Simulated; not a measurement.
Consider In$_{4}$Ga$_{4}$AsP$_{7}$.

Input

```
crystal:
  lattice:
    - [4.0181897465, 6.9597087954, 0.0]
    - [8.036379493, 0.0, 0.0]
    - [4.0181897465, 2.3199029318, -6.5924734424]
  atoms:
    - { symbol: In, position: [0.5007075911, 0.5007075911, 0.4978772267] }
    - { symbol: In, position: [0.5007075911, 0.0007075911, 0.4978772267] }
    - { symbol: In, position: [0.0007075911, 0.5007075911, 0.4978772267] }
    - { symbol: In, position: [0.0007075911, 0.0007075911, 0.4978772267] }
    - { symbol: Ga, position: [5.44215e-05, 5.44215e-05, 0.9998367356] }
    - { symbol: Ga, position: [5.44215e-05, 0.5000544215, 0.9998367356] }
    - { symbol: Ga, position: [0.5000544215, 5.44215e-05, 0.9998367356] }
    - { symbol: Ga, position: [0.5000544215, 0.5000544215, 0.9998367356] }
    - { symbol: P, position: [0.1194077088, 0.1194077088, 0.6417768737] }
    - { symbol: P, position: [0.1194077088, 0.6194077088, 0.6417768737] }
    - { symbol: P, position: [0.6194077088, 0.1194077088, 0.6417768737] }
    - { symbol: P, position: [0.6194077088, 0.6194077088, 0.6417768737] }
    - { symbol: P, position: [0.6298292787, 0.6298292787, 0.1105121639] }
    - { symbol: P, position: [0.6298292787, 0.1298292787, 0.1105121639] }
    - { symbol: As, position: [0.1298292787, 0.6298292787, 0.1105121639] }
    - { symbol: P, position: [0.1298292787, 0.1298292787, 0.1105121639] }
basis:
  ecutwfc: 420
kpoints:
  mp_grid: { grid: [6, 6, 6] }
hamiltonian:
  xc: pbesol
scf:
  occupations: { method: gaussian, width: 0.1 }
output:
  forces: true
  stress: true
  eigenvalues: true
  write_density: true
  write_potential: true
  elf: true
  volumetric_format: npy
relax:
  adjacent_minimum: "off"
  f_tol: 0.015
  max_steps: 60
  cell: { stress_tol: 0.15 }
```

Command:

```sh
dft run input.yaml --threads 2 --pin off --max-ram 5120MiB --backend cpu --events-out ev --progress --plain --runs-dir out
```

Below, planes, directions and counts refer to the conventional cell (a = 8.04 Å, b = 8.04 Å, c = 19.76 Å, α = 90.00°, β = 90.00°, γ = 120.00°).

The fields are those of the run's last geometry, not of the input's.

Space group R3m; a cell that goes back to a database of computed crystals (as listed there, or changed since), not necessarily the ambient phase.

Computed with an electronic-structure code, DFT PBEsol, scalar-relativistic, plane waves, PAW.

What will maps of the valence pseudo-density and electron localisation function show?

Ga–P (2.36 Å): the density is about 0.54 e/Å³ at the midpoint; the ELF peaks at about 0.90 in the valence shell of P, 0.9 Å from its nucleus, and is about 0.75 at the midpoint.
In–As (2.60 Å): the density is about 0.44 e/Å³ at the midpoint; the ELF peaks at about 0.75 between the atoms (a covalent bond).
In–P (2.55 Å): ρ at the midpoint is about 0.45 e/Å³; the ELF peaks at about 0.90 in the valence shell of P, 0.9 Å from its nucleus, and is about 0.55 at the midpoint.

Metal or insulator at this level of theory?

It is gapped, with a Kohn–Sham gap of 0.58 eV at the computed k-points, an upper bound to the gap of this method.

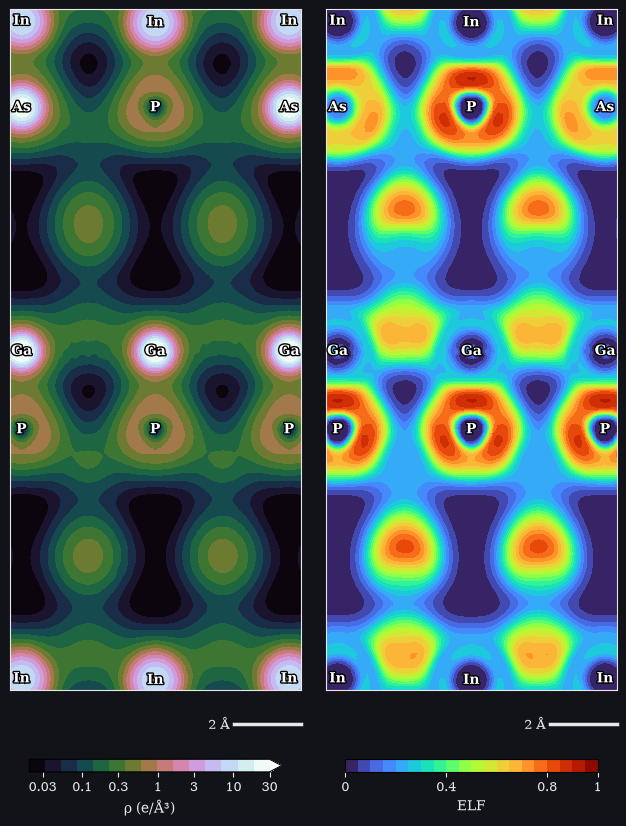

Computed valence pseudo-density and electron localisation function on the (100) plane of the conventional cell, in this order. 

Run time: a run of the PBEsol cell relaxation behind this (16 atoms in its input) took 2.7 min (wall time) on 2 threads of Intel Xeon 6975P-C (Granite Rapids), with a peak memory of 1.3 GiB. The host was shared, so the time is rough. The program was a development build.
